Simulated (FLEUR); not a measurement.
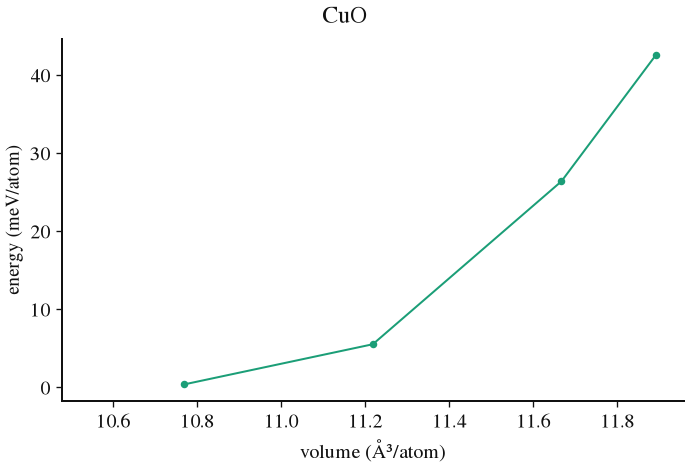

The figure shows the energy against volume for CuO, space group P4/mmm (No. 123).

Cell as given: a = 4.161 Å, b = 4.161 Å, c = 3.888 Å, α = 90.00°, β = 90.00°, γ = 90.00°; 6 atoms.

Computed with FLEUR MaX-R8.1 (later development tree): all-electron LAPW DFT, no spin polarisation; energies at scaled volumes of the given cell, shape and fractions fixed, counted from the fit's minimum, third-order Birch-Murnaghan fit. Level: r2SCAN.

| setting | value |
| --- | --- |
| k mesh | 7×7×7 |
| occupations | Fermi–Dirac |
| smearing width | 0.05 eV |
| potentials | all electron |
| program settings | basis FLAPW, kmax 5.24 1/bohr |

The point at volume 10.54 Å³/atom is left out of the plot. What does the calculation give there?

```tsv
volume (Å³/atom)	energy (meV/atom)
10.54	5.07
```

Limits of the calculation: the atomic fractions, and in a volume scan the shape, are frozen while scaling, which makes layered, chain and framework solids too stiff.
